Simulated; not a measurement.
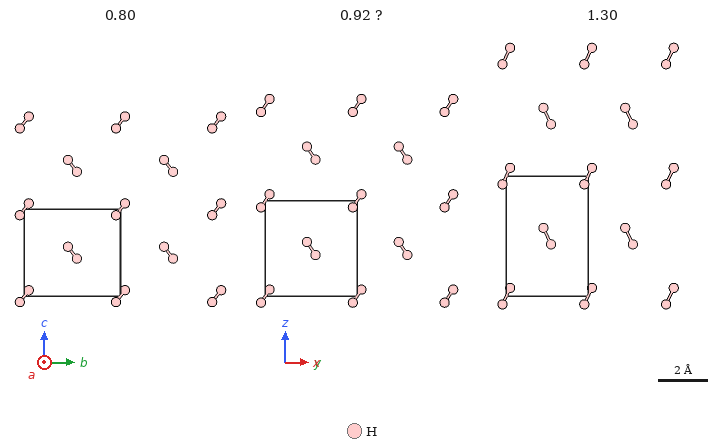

Solid H (Cmce): the ratio of the cell's length along z to its lengths across, counted as 1 for the reference, is changed at fixed volume (a c/a path), with the atoms kept at their fractional coordinates. x, y and z are the Cartesian axes of the input. A ball-and-stick model of the cell of the calculation, repeated 1 × 2 × 2 with one cell outlined, seen along the a axis.

These are results of an electronic-structure code, DFT PBEsol, scalar-relativistic, plane waves, PAW, not measurements. (plane-wave cutoff 420 eV; k-point mesh 8 × 8 × 6; occupations gaussian; smearing width 0.05 eV; no spin polarisation). Energies (free energies at the smearing named) are counted from the cell as listed in its source, which wasn't relaxed.

```
axial ratio over its reference value  energy change (meV/atom)
                                0.80                      19.3
                                0.85                      13.5
                                0.92                         ?
                                0.96                       2.7
                                1.00                       0.0
                                1.05                      −2.0
                                1.10                      −2.4
                                1.20                       2.1
                                1.30                      14.2
```

> Fill in the missing row.

A straight line between the two neighbours gives 6.6 meV/atom. A cubic through the four nearest rows (0.80, 0.85, 0.96, 1.00) gives, with Lagrange weights, (−0.1400)(19.3) + (0.4655)(13.5) + (0.9545)(2.7) + (−0.2800)(0.0) = 6.2 meV/atom. The calculation gives 6.1 meV/atom, so the cubic is 0.1 meV/atom too high and the straight line 0.5 meV/atom too high, as the curve bends upwards here.

The whole profile:

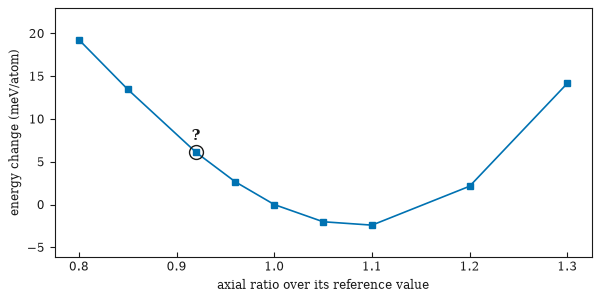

Run times: 9 of the runs behind this (PBEsol single point; inputs of 4 atoms) took 0.72 to 1.1 s of wall time each (median 0.79 s), on one thread (processor not recorded). Launch command: `dft run input.yaml --threads 1 --pin off --max-ram 1228MiB --backend cpu --events-out ev --progress --plain --runs-dir out`. The program was a development build.
